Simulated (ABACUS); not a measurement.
## Energy of KCl along an even scaling of the cell

System: KCl (2 atoms in the cell).
Method: Kohn-Sham DFT of a periodic cell, PBE, PseudoDojo NC SR 0.4.1 PBE standard, no spin polarisation (ABACUS 3.10.1).

The 7 runs differ only in the geometry, by an even scaling of the cell at fixed fractional positions. The structure derives from a Materials Project entry.

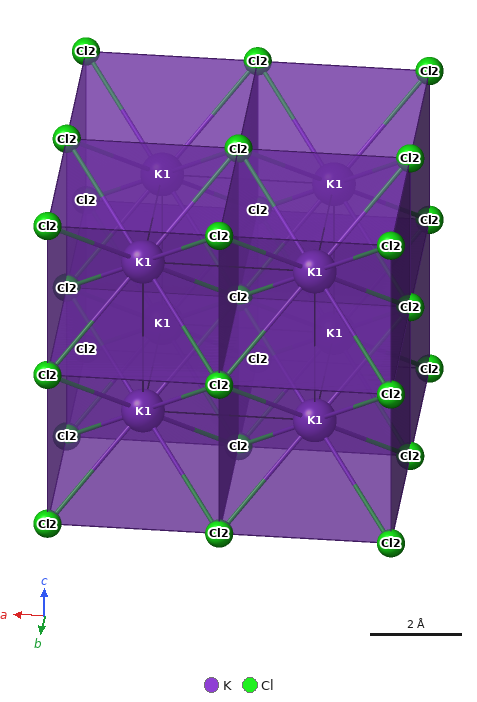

Figure 1. The structure of run 4 (polyhedral view of the cell of the calculation, seen at an oblique angle; polyhedra are completed across the faces of the cell; atoms are numbered from 1 in the order of the input).

**Input of run 4**
```
INPUT_PARAMETERS
suffix              KCl
calculation         scf
basis_type          pw
pseudo_dir          ./
symmetry            1
dft_functional      pbe
ecutwfc             74
pseudo_rcut         10
nspin               1
nbands              12
ks_solver           dav
smearing_method     fd
smearing_sigma      0.00367493
scf_thr             1e-08
scf_nmax            100
mixing_type         broyden
mixing_beta         0.7
cal_force           1
cal_stress          1
kpar                4
```

**File STRU of run 4**
```
ATOMIC_SPECIES
K 39.0983 K.upf
Cl 35.4500 Cl.upf

LATTICE_CONSTANT
1.8897261246

LATTICE_VECTORS
3.8391960000 0.0000000000 0.0000000000
0.0000000000 3.8391960000 0.0000000000
0.0000000000 0.0000000000 3.8391960000

ATOMIC_POSITIONS
Direct

K
0.0
1
0.0000000000 0.0000000000 0.0000000000 1 1 1

Cl
0.0
1
0.5000000000 0.5000000000 0.5000000000 1 1 1
```

**File KPT of run 4**
```
K_POINTS
0
Gamma
7 7 7 0 0 0
```

Command:
```bash
OMP_NUM_THREADS=1 mpirun -np 4 abacus > log
```

Run 3 differs from it as follows:
```diff
-3.8391960000 0.0000000000 0.0000000000
-0.0000000000 3.8391960000 0.0000000000
-0.0000000000 0.0000000000 3.8391960000
+3.8134288075 0.0000000000 0.0000000000
+0.0000000000 3.8134288075 0.0000000000
+0.0000000000 0.0000000000 3.8134288075
```

**Results, with one run withheld**

| run | volume per atom (Å³) | free energy per atom, from the lowest run given (meV) | pressure (GPa) | gap on the mesh (eV) |
| --- | --- | --- | --- | --- |
| 1 | 26.596 | 5.91 | 1.26 | 5.09 |
| 2 | 27.162 | 2.36 | 0.76 | 5.00 |
| 3 | 27.728 | ? | ? | ? |
| 4 | 28.294 | 0.00 | −0.07 | 4.82 |
| 5 | 28.860 | 0.85 | −0.41 | 4.74 |
| 6 | 29.426 | 2.87 | −0.72 | 4.66 |
| 7 | 29.991 | 5.91 | −1.00 | 4.59 |

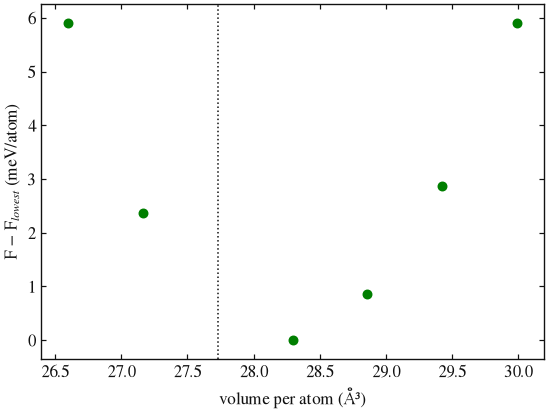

Figure 2. Free energy per atom of the runs given; the dotted line marks run 3.

Estimate the energy of run 3 from the others.

A cubic polynomial in V^(−2/3) (the Birch–Murnaghan form), fitted to the 6 runs given, misses them by under 0.01 meV per atom. With x = V^(−2/3) − 0.10757 Å⁻², it reads F = 0.024636 − 238.48 x + 3.168e+05 x² + 1.065e+06 x³ (meV per atom). At run 3 it gives 0.45 meV per atom, and the run itself gives 0.45. The slope of the fit gives a pressure −dF/dV of 0.33 GPa there, and the run prints 0.32 GPa. The fit has its minimum at 28.196 Å³ per atom, where V d²F/dV² gives 18.7 GPa: the bulk modulus at this level, since symmetry fixes the shape and the positions. The gap on the mesh goes, without turning, from 5.09 eV in run 1 to 4.59 eV in run 7; run 3 has 4.91 eV. These are gaps of this functional on this mesh, which can miss the band edges; they aren't the measured gap.

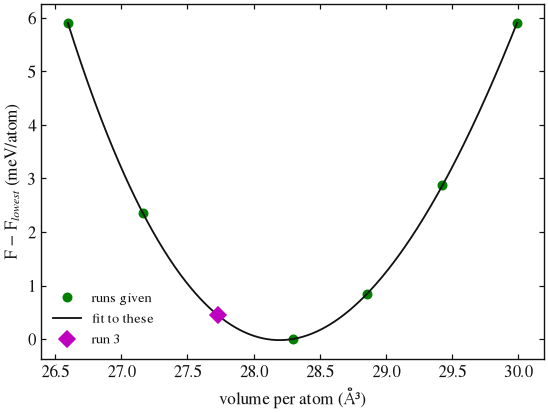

Figure 3. The fit and the withheld run.

**Some lines of the output (run 3)**
```
[...]
                          Volume (Bohr^3) = 374.234
                             Volume (A^3) = 55.4557
 E_Fermi        0.2851317259         3.8794161531
 E_Fermi        0.4288379665         5.8346398625
 E_Fermi        0.2498253291         3.3990479798
 E_Fermi        0.4252613396         5.7859773582
 E_Fermi        0.4251896728         5.7850022809
 E_Fermi        0.4250936918         5.7836963920
 E_KS(sigma->0) -93.1857851059       -1267.8576500444
 E_Fermi        0.4251433343         5.7843718136
 final etot is -1267.85765 eV
 EFERMI = 5.7843718136 eV
 TOTAL-PRESSURE: 3.241398 KBAR
 !FINAL_ETOT_IS -1267.8576500443848545 eV
```

Time and hardware: 7 timed runs behind this (PBE equation of state; inputs of 2 atoms) took 6.8 to 8.1 s of wall time each (median 7.2 s), on 4 MPI ranks of Intel Xeon Platinum 8259CL (Skylake/Cascade Lake). The hosts were shared with other jobs, which can slow a run.
